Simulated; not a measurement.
Ti4O8F: geometry relaxation (part 4 of 4)

Ti4O8F (slab, 13 atoms in the cell); DFT PBEsol, scalar-relativistic, plane waves, PAW, spin-polarised; cutoff 420 eV, 9×6×1 k-mesh, Gaussian smearing of 0.05 eV, collinear spins. The structure derives from an entry of the Crystallography Open Database. The input holds or restrains some coordinates. Forces given for the steps count only the free coordinates. It belongs to a series of runs on one base structure; here: F put at a top O site.

Geometry of the input (Å; fractional positions):
```
2.9390  0.0000  0.0000
0.0000  4.5912  0.0000
0.0000  0.0000  27.6826
O  0.5000  0.1956  0.3071
Ti 0.0000  0.0000  0.3395
O  0.5000  0.8044  0.3719
O  0.0000  0.3044  0.3900
Ti 0.5000  0.5000  0.4224
O  0.0000  0.6956  0.4548
O  0.5000  0.1928  0.4743
Ti 0.0000  0.0104  0.5066
O  0.5000  0.7861  0.5379
O  0.0000  0.2640  0.5588
Ti 0.5000  0.5218  0.5874
O  0.0000  0.6278  0.6230
F  0.0000  0.6278  0.6678
```

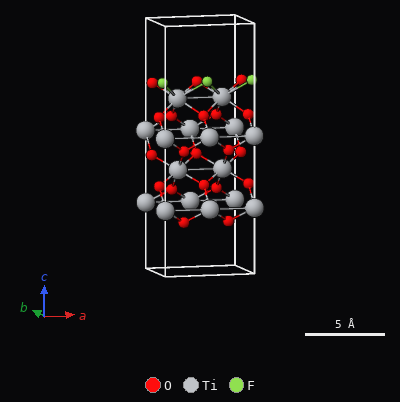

Figure 1. The geometry at step 17 of the log (ball-and-stick view of the 2 × 1 repeat of the cell, with the vacuum cut short, seen slightly off an axis).

**Trajectory as extended XYZ, continued**
```
13
Lattice="2.9390 0.0000 0.0000 0.0000 4.5912 0.0000 0.0000 0.0000 27.6826" Properties=species:S:1:pos:R:3:forces:R:3 step=6 energy=-15193.76984
O     1.4695    0.8979    8.5000    0.0000  -2.2798   1.0273
Ti    0.0000    0.0000    9.3979    0.0000   3.8380  -0.5499
O     1.4695    3.6934   10.2957    0.0000  -1.1599  -0.0093
O     0.0000    1.3978   10.7956    0.0000  -0.6074  -0.3504
Ti    1.4695    2.2956   11.6935    0.0000   0.5088   0.1266
O     0.0000    3.1935   12.5914    0.0000  -0.4051  -0.2751
O     1.4695    0.8861   13.1309    0.0000  -0.0541   0.0381
Ti    0.0000    0.0265   14.0168    0.0000   0.0869   0.0738
O     1.4695    3.5890   14.8892    0.0000   0.0210  -0.0501
O     0.0000    1.1815   15.4829    0.0000  -0.0405  -0.0658
Ti    1.4695    2.3515   16.2421    0.0000   0.0692   0.3307
O     0.0000    2.8500   17.2789    0.0000  -0.0707  -0.1761
F     0.0000    3.6959   18.7282    0.0000   0.0942  -0.1196
13
Lattice="2.9390 0.0000 0.0000 0.0000 4.5912 0.0000 0.0000 0.0000 27.6826" Properties=species:S:1:pos:R:3:forces:R:3 step=8 energy=-15193.83070
O     1.4695    0.8979    8.5000    0.0000  -2.2813   1.0286
Ti    0.0000    0.0000    9.3979    0.0000   3.8375  -0.5470
O     1.4695    3.6934   10.2957    0.0000  -1.1720  -0.0054
O     0.0000    1.3978   10.7956    0.0000  -0.6251  -0.3383
Ti    1.4695    2.2956   11.6935    0.0000   0.5632   0.2086
O     0.0000    3.1935   12.5914    0.0000  -0.4281  -0.2840
O     1.4695    0.8810   13.1432    0.0000  -0.0068   0.0070
Ti    0.0000    0.0305   14.0314    0.0000   0.0018   0.0517
O     1.4695    3.5734   14.8902    0.0000   0.0615  -0.0643
O     0.0000    1.1781   15.5007    0.0000  -0.0458  -0.0636
Ti    1.4695    2.3530   16.2579    0.0000  -0.0140   0.1459
O     0.0000    2.8933   17.2522    0.0000  -0.0133  -0.0387
F     0.0000    4.0246   18.5273    0.0000   0.1225  -0.1003
13
Lattice="2.9390 0.0000 0.0000 0.0000 4.5912 0.0000 0.0000 0.0000 27.6826" Properties=species:S:1:pos:R:3:forces:R:3 step=10 energy=-15193.98396
O     1.4695    0.8979    8.5000    0.0000  -2.2820   1.0284
Ti    0.0000    0.0000    9.3979    0.0000   3.8361  -0.5439
O     1.4695    3.6934   10.2957    0.0000  -1.1733  -0.0101
O     0.0000    1.3978   10.7956    0.0000  -0.6220  -0.3272
Ti    1.4695    2.2956   11.6935    0.0000   0.5777   0.2423
O     0.0000    3.1935   12.5914    0.0000  -0.4242  -0.3081
O     1.4695    0.8796   13.1472    0.0000   0.0216  -0.0110
Ti    0.0000    0.0331   14.0370    0.0000  -0.0967   0.0803
O     1.4695    3.5654   14.8840    0.0000   0.1346  -0.1504
O     0.0000    1.1764   15.5102    0.0000   0.2021  -0.0536
Ti    1.4695    2.3537   16.2594    0.0000  -0.1528   0.1949
O     0.0000    2.9433   17.2291    0.0000  -1.1656  -0.6447
F     0.0000    4.3233   18.2763    0.0000   1.1443   0.5034
13
Lattice="2.9390 0.0000 0.0000 0.0000 4.5912 0.0000 0.0000 0.0000 27.6826" Properties=species:S:1:pos:R:3:forces:R:3 step=12 energy=-15194.22293
O     1.4695    0.8979    8.5000    0.0000  -2.2833   1.0282
Ti    0.0000    0.0000    9.3979    0.0000   3.8419  -0.5398
O     1.4695    3.6934   10.2957    0.0000  -1.1823  -0.0031
O     0.0000    1.3978   10.7956    0.0000  -0.6043  -0.3351
Ti    1.4695    2.2956   11.6935    0.0000   0.4456   0.3045
O     0.0000    3.1935   12.5914    0.0000  -0.5183  -0.3233
O     1.4695    0.8631   13.1434    0.0000   0.0565  -0.0531
Ti    0.0000    0.0133   14.0370    0.0000   0.1033   0.1842
O     1.4695    3.5656   14.9108    0.0000   0.0450  -0.0208
O     0.0000    1.1997   15.4816    0.0000   0.0931  -0.1647
Ti    1.4695    2.3322   16.2860    0.0000  -0.1109   0.0628
O     0.0000    2.8811   17.2601    0.0000  -0.0421   0.0958
F     0.0000    4.6501   18.0719    0.0000   0.1556  -0.2355
13
Lattice="2.9390 0.0000 0.0000 0.0000 4.5912 0.0000 0.0000 0.0000 27.6826" Properties=species:S:1:pos:R:3:forces:R:3 step=14 energy=-15194.31586
O     1.4695    0.8979    8.5000    0.0000  -2.2826   1.0269
Ti    0.0000    0.0000    9.3979    0.0000   3.8426  -0.5395
O     1.4695    3.6934   10.2957    0.0000  -1.1722  -0.0136
O     0.0000    1.3978   10.7956    0.0000  -0.5855  -0.3602
Ti    1.4695    2.2956   11.6935    0.0000   0.5149   0.1595
O     0.0000    3.1935   12.5914    0.0000  -0.4469  -0.1600
O     1.4695    0.8596   13.1139    0.0000   0.0136  -0.0406
Ti    0.0000    0.0424   14.0238    0.0000   0.0415   0.0168
O     1.4695    3.6375   14.9472    0.0000   0.0099   0.0452
O     0.0000    1.3163   15.3802    0.0000   0.0854  -0.1131
Ti    1.4695    2.3610   16.2803    0.0000  -0.0963   0.0572
O     0.0000    2.8798   17.2948    0.0000   0.1064  -0.0422
F     0.0000    4.8583   17.7418    0.0000  -0.0320  -0.0357
13
Lattice="2.9390 0.0000 0.0000 0.0000 4.5912 0.0000 0.0000 0.0000 27.6826" Properties=species:S:1:pos:R:3:forces:R:3 step=15 energy=-15194.32596
O     1.4695    0.8979    8.5000    0.0000  -2.2785   1.0220
Ti    0.0000    0.0000    9.3979    0.0000   3.8431  -0.5303
O     1.4695    3.6934   10.2957    0.0000  -1.1533  -0.0359
O     0.0000    1.3978   10.7956    0.0000  -0.5640  -0.4049
Ti    1.4695    2.2956   11.6935    0.0000   0.5621   0.0181
O     0.0000    3.1935   12.5914    0.0000  -0.3674  -0.0350
O     1.4695    0.8587   13.0809    0.0000  -0.1036   0.1232
Ti    0.0000    0.0613   14.0149    0.0000   0.0228  -0.3425
O     1.4695    3.6905   14.9563    0.0000  -0.0502   0.1097
O     0.0000    1.3927   15.3032    0.0000   0.1106   0.1863
Ti    1.4695    2.3881   16.2668    0.0000  -0.1093  -0.0864
O     0.0000    2.9482   17.2597    0.0000  -0.0513  -0.0066
F     0.0000    4.9357   17.6515    0.0000   0.1389  -0.0175
13
Lattice="2.9390 0.0000 0.0000 0.0000 4.5912 0.0000 0.0000 0.0000 27.6826" Properties=species:S:1:pos:R:3:forces:R:3 step=17 energy=-15194.44191
O     1.4695    0.8979    8.5000    0.0000  -2.2698   1.0157
Ti    0.0000    0.0000    9.3979    0.0000   3.8385  -0.5108
O     1.4695    3.6934   10.2957    0.0000  -1.1374  -0.0680
O     0.0000    1.3978   10.7956    0.0000  -0.5602  -0.4789
Ti    1.4695    2.2956   11.6935    0.0000   0.5996  -0.0314
O     0.0000    3.1935   12.5914    0.0000  -0.3899  -0.0332
O     1.4695    0.8458   13.0464    0.0000  -0.0490   0.0630
Ti    0.0000    0.0773   13.9964    0.0000   0.0428   0.0390
O     1.4695    3.7443   14.9838    0.0000   0.1161  -0.1800
O     0.0000    1.4854   15.2063    0.0000  -0.2322  -0.0945
Ti    1.4695    2.4008   16.2660    0.0000  -0.4221   0.6078
O     0.0000    3.0407   17.2235    0.0000  -0.3406  -0.1151
F     0.0000    5.1913   17.5086    0.0000   0.8037  -0.2137
13
Lattice="2.9390 0.0000 0.0000 0.0000 4.5912 0.0000 0.0000 0.0000 27.6826" Properties=species:S:1:pos:R:3:forces:R:3 step=19 energy=-15194.83977
O     1.4695    0.8979    8.5000    0.0000  -2.2657   1.0104
Ti    0.0000    0.0000    9.3979    0.0000   3.8418  -0.4878
O     1.4695    3.6934   10.2957    0.0000  -1.1375  -0.0786
O     0.0000    1.3978   10.7956    0.0000  -0.5550  -0.5250
Ti    1.4695    2.2956   11.6935    0.0000   0.4270   0.0928
O     0.0000    3.1935   12.5914    0.0000  -0.4924  -0.0977
O     1.4695    0.8276   13.0364    0.0000  -0.0617   0.0136
Ti    0.0000    0.0556   13.9995    0.0000   0.1372   0.0661
O     1.4695    3.7336   15.0163    0.0000   0.0505  -0.0306
O     0.0000    1.5048   15.1381    0.0000  -0.0681   0.0515
Ti    1.4695    2.3391   16.3060    0.0000  -0.9220   0.1375
O     0.0000    3.0800   17.2007    0.0000   0.5532   0.0313
F     0.0000    5.5714   17.4440    0.0000   0.4955  -0.1839
13
Lattice="2.9390 0.0000 0.0000 0.0000 4.5912 0.0000 0.0000 0.0000 27.6826" Properties=species:S:1:pos:R:3:forces:R:3 step=21 energy=-15195.09510
O     1.4695    0.8979    8.5000    0.0000  -2.2651   1.0058
Ti    0.0000    0.0000    9.3979    0.0000   3.8458  -0.4796
O     1.4695    3.6934   10.2957    0.0000  -1.1267  -0.0872
O     0.0000    1.3978   10.7956    0.0000  -0.5413  -0.5292
Ti    1.4695    2.2956   11.6935    0.0000   0.4259   0.0759
O     0.0000    3.1935   12.5914    0.0000  -0.3985  -0.0659
O     1.4695    0.8356   13.0345    0.0000  -0.1381   0.1952
Ti    0.0000    0.0560   14.0015    0.0000  -0.1037  -0.2268
O     1.4695    3.7060   14.9735    0.0000   0.0316  -0.0115
O     0.0000    1.4928   15.1732    0.0000   0.1521   0.4225
Ti    1.4695    2.3142   16.3303    0.0000  -0.1369  -0.2335
O     0.0000    3.3689   17.0212    0.0000   0.0618  -0.1315
F     0.0000    5.9276   17.5323    0.0000   0.1946   0.0658
13
Lattice="2.9390 0.0000 0.0000 0.0000 4.5912 0.0000 0.0000 0.0000 27.6826" Properties=species:S:1:pos:R:3:forces:R:3 step=23 energy=-15195.20182
O     1.4695    0.8979    8.5000    0.0000  -2.2812   1.0227
Ti    0.0000    0.0000    9.3979    0.0000   3.8446  -0.5401
O     1.4695    3.6934   10.2957    0.0000  -1.1499  -0.0296
O     0.0000    1.3978   10.7956    0.0000  -0.5255  -0.3841
Ti    1.4695    2.2956   11.6935    0.0000   0.3820   0.0576
O     0.0000    3.1935   12.5914    0.0000  -0.3730  -0.2582
O     1.4695    0.8545   13.0824    0.0000   0.1257  -0.1408
Ti    0.0000    0.0356   13.9885    0.0000  -0.0790   0.3939
O     1.4695    3.6441   14.8890    0.0000   0.0612  -0.1291
O     0.0000    1.4283   15.3145    0.0000  -0.1320   0.0963
Ti    1.4695    2.3338   16.3401    0.0000   0.2671   0.1672
O     0.0000    3.5541   16.8462    0.0000  -0.2193  -0.0549
F     0.0000    6.2622   17.7272    0.0000   0.0799  -0.2008
13
Lattice="2.9390 0.0000 0.0000 0.0000 4.5912 0.0000 0.0000 0.0000 27.6826" Properties=species:S:1:pos:R:3:forces:R:3 step=24 energy=-15195.21215
O     1.4695    0.8979    8.5000    0.0000  -2.2797   1.0220
Ti    0.0000    0.0000    9.3979    0.0000   3.8387  -0.5363
O     1.4695    3.6934   10.2957    0.0000  -1.1442  -0.0332
O     0.0000    1.3978   10.7956    0.0000  -0.5502  -0.3597
Ti    1.4695    2.2956   11.6935    0.0000   0.4077   0.1351
O     0.0000    3.1935   12.5914    0.0000  -0.2461  -0.1985
O     1.4695    0.8726   13.1068    0.0000   0.0035  -0.0572
Ti    0.0000    0.0333   14.0128    0.0000   0.1784   0.1308
O     1.4695    3.6299   14.8723    0.0000  -0.0465   0.0142
O     0.0000    1.4058   15.3795    0.0000  -0.1043  -0.1327
Ti    1.4695    2.3763   16.3686    0.0000  -0.0941  -0.0619
O     0.0000    3.5964   16.8272    0.0000  -0.0272   0.0368
F     0.0000    6.3285   17.7489    0.0000   0.0597   0.0404
13
Lattice="2.9390 0.0000 0.0000 0.0000 4.5912 0.0000 0.0000 0.0000 27.6826" Properties=species:S:1:pos:R:3:forces:R:3 step=26 energy=-15195.21526
O     1.4695    0.8979    8.5000    0.0000  -2.2802   1.0222
Ti    0.0000    0.0000    9.3979    0.0000   3.8408  -0.5357
O     1.4695    3.6934   10.2957    0.0000  -1.1477  -0.0315
O     0.0000    1.3978   10.7956    0.0000  -0.5472  -0.3682
Ti    1.4695    2.2956   11.6935    0.0000   0.4220   0.1118
O     0.0000    3.1935   12.5914    0.0000  -0.2876  -0.2141
O     1.4695    0.8667   13.0997    0.0000  -0.0234   0.0217
Ti    0.0000    0.0338   14.0126    0.0000   0.0375  -0.0098
O     1.4695    3.6173   14.8711    0.0000  -0.0220   0.0305
O     0.0000    1.3920   15.3667    0.0000  -0.0223   0.0010
Ti    1.4695    2.3569   16.3600    0.0000   0.0269  -0.0304
O     0.0000    3.5713   16.8277    0.0000  -0.0049   0.0024
F     0.0000    6.3099   17.7459    0.0000   0.0083  -0.0006
13
Lattice="2.9390 0.0000 0.0000 0.0000 4.5912 0.0000 0.0000 0.0000 27.6826" Properties=species:S:1:pos:R:3:forces:R:3 step=28 energy=-15195.21557
O     1.4695    0.8979    8.5000    0.0000  -2.2807   1.0229
Ti    0.0000    0.0000    9.3979    0.0000   3.8408  -0.5362
O     1.4695    3.6934   10.2957    0.0000  -1.1517  -0.0293
O     0.0000    1.3978   10.7956    0.0000  -0.5540  -0.3656
Ti    1.4695    2.2956   11.6935    0.0000   0.4451   0.1253
O     0.0000    3.1935   12.5914    0.0000  -0.3030  -0.2209
O     1.4695    0.8653   13.1023    0.0000   0.0003  -0.0046
Ti    0.0000    0.0365   14.0142    0.0000   0.0123   0.0110
O     1.4695    3.6150   14.8725    0.0000  -0.0063   0.0019
O     0.0000    1.3880   15.3699    0.0000  -0.0018  -0.0013
Ti    1.4695    2.3628   16.3587    0.0000  -0.0041  -0.0004
O     0.0000    3.5734   16.8307    0.0000   0.0075  -0.0046
F     0.0000    6.3169   17.7473    0.0000  -0.0047   0.0019
```

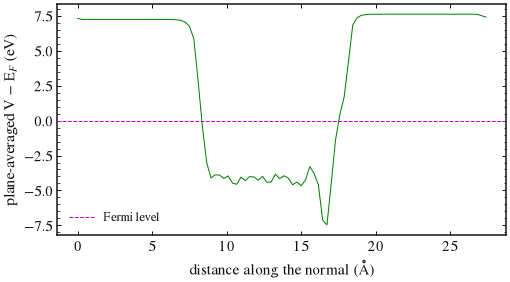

Figure 2. Plane average of the electrostatic potential energy of an electron across the cell, from the Fermi level. The vacuum level lies 7.61 eV above the Fermi level on the upper side and 7.24 eV on the lower.

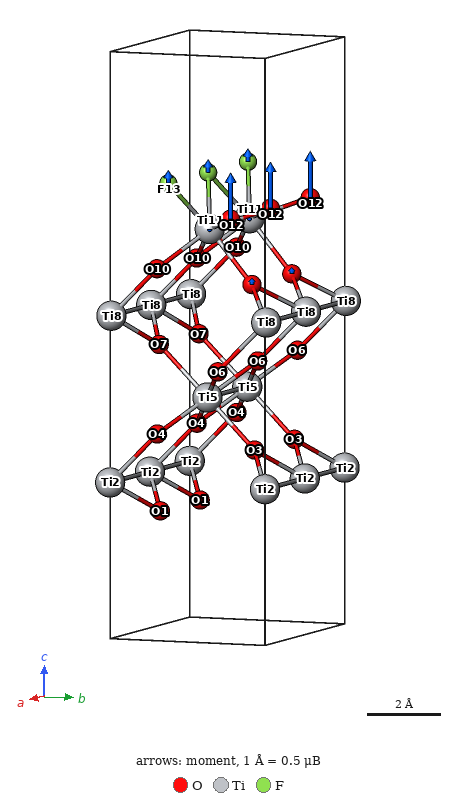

Figure 3. Magnetic moments of the sites as blue arrows (ball-and-stick view of the 2 × 1 repeat of the cell, with the vacuum cut short, seen slightly off an axis; atoms are numbered from 1 in the order of the input); small moments hardly show. The run is collinear, so the axis drawn is arbitrary. Site moments: O12 (0.65 μB); F13 (0.19 μB); O9 (0.10 μB). They are counted near the atoms and needn't add up to the moment of the cell.

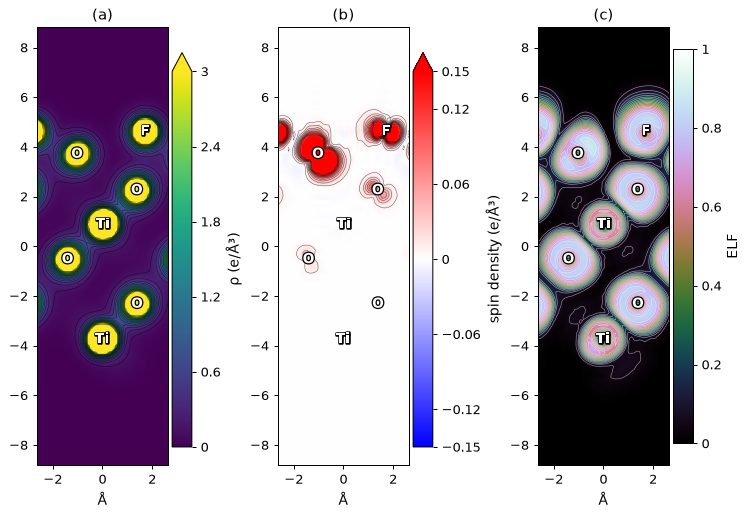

Figure 4. (a) valence electron density; (b) spin density; (c) ELF on the (100) plane of the calculation cell, a cut from vacuum to vacuum. The section cuts through Ti, O and F sites. Ti–O (1.91 Å): ρ is about 0.79 e/Å³ halfway; the ELF is about 0.20 at the midpoint. Ti–O (1.98 Å): ρ at the midpoint is about 0.67 e/Å³; the ELF is about 0.25 at the midpoint. Ti–O (2.02 Å): ρ is about 0.59 e/Å³ halfway; the ELF is about 0.20 at the midpoint. The density dies away to nearly zero in the vacuum. The strong features right at Ti lie inside the PAW spheres (semicore, d or f shells) and say nothing about bonding. The spin density sits on O: +0.7 μB in one cell of 13 atoms. The cell of the calculation (13 atoms) carries 1.0 μB net. In a PAW calculation such maps are meaningful between the atoms, not at the nuclei.

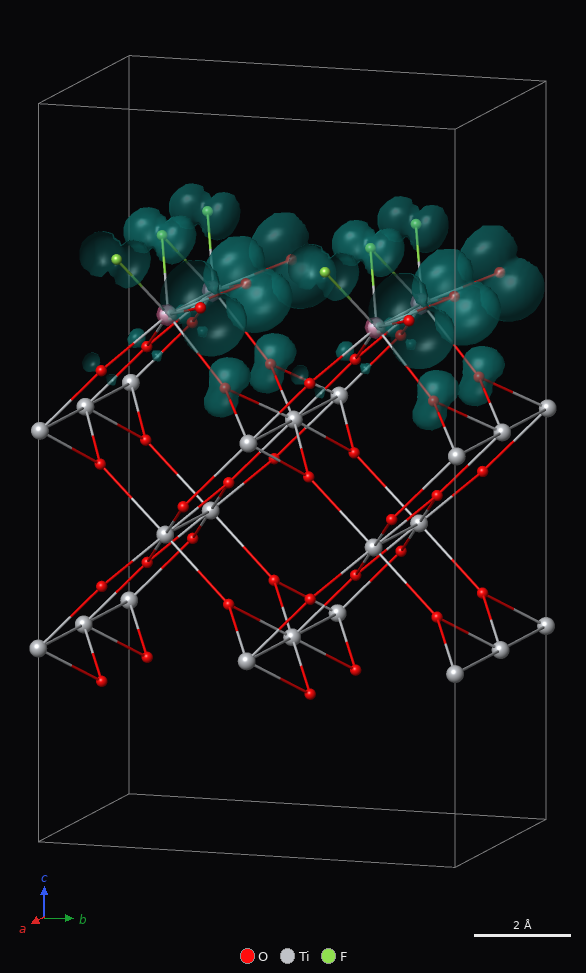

Figure 5. Isosurfaces of the spin density at +0.05 (teal) and −0.05 e/Å³ (pink), seen slightly off an axis. Sticks mark near contacts. The spin density sits on O: +0.7 μB in one cell of 13 atoms. The cell of the calculation (13 atoms) carries 1.0 μB net.

**Results in brief**

- outcome: converged under the restraints of the input
- electrons treated: 103
- free energy: −15195.2156 eV
- work function, top face: 7.61 eV
- work function, bottom face: 7.24 eV
- Fermi energy: −1.609 eV
- gap on the k-point mesh: 0.51 eV
- net moment of the cell: 1.00 μB
- integrated absolute moment: 1.19 μB
- final volume: 373.54 Å³
- work function (upper face): 7.61 eV
- largest force (length of the vector) at the end, held atoms and coordinates included: 3.878 eV/Å
- wall time: 68 min (CPU time 2.2 h)
- peak memory: 1.3 GiB

**Remarks**

The program warns: the exchange-correlation potential is rough where the density is thin.
